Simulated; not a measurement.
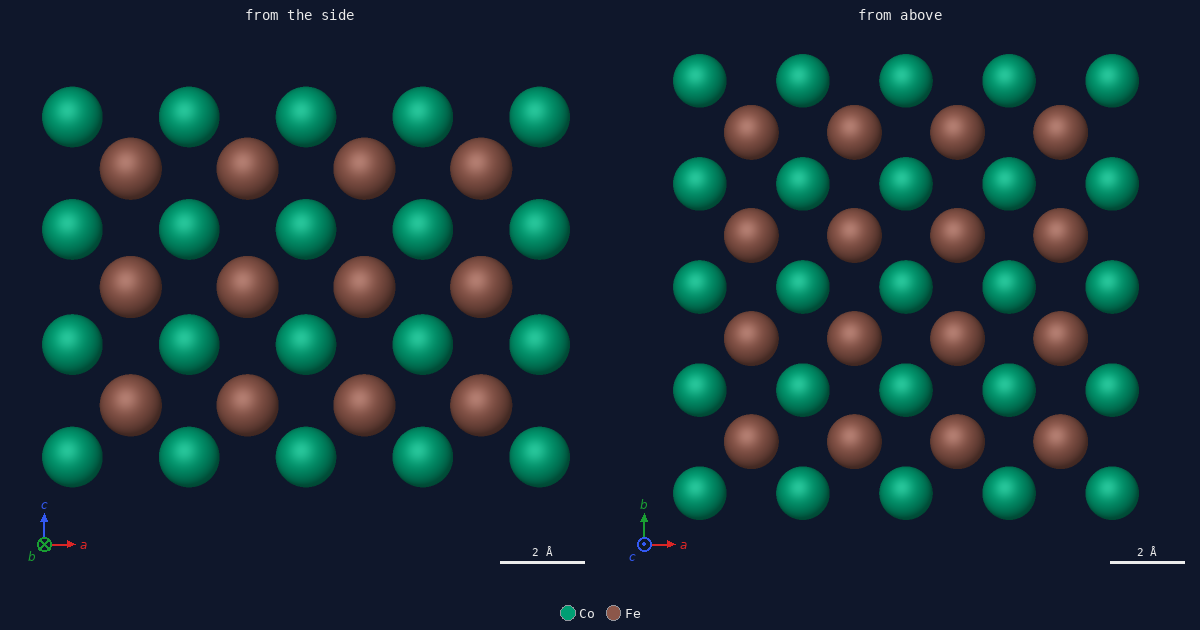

A spheres-only picture of a periodic slab, seen from the side and from above. The surface normal points up in side views; the vacuum is left out. 4×4 cells are drawn in the plane, with atoms at the edges repeated.

The cell holds 3 Fe, 4 Co. The slab was cut from bulk FeCo (Pm-3m).

Are the two faces alike, and what ends them?

The top face ends in Co, the bottom face in Co. The two faces are alike.

What is the slab's thickness, atom centre to atom centre?

About 8 Å from the lowest to the highest atom.

How are the atomic planes stacked?

Seven planes: Co / Fe / Co / Fe / Co / Fe / Co.

Which crystal face is exposed?

(1 0 0).

The structure was taken from a structure based on an entry of the Crystallography Open Database, from which, or from its relaxed cell, a slab was cut. The atoms were relaxed in a fixed cell with DFT PBEsol, scalar-relativistic, plane waves, PAW.

Timing: the PBEsol relaxation behind this (7 atoms in its input) took 1.8 min (wall time) on 2 threads of Intel Xeon 6975P-C (Granite Rapids), with a peak memory of 0.91 GiB. The host was shared, so the time is rough. The program was a development build.
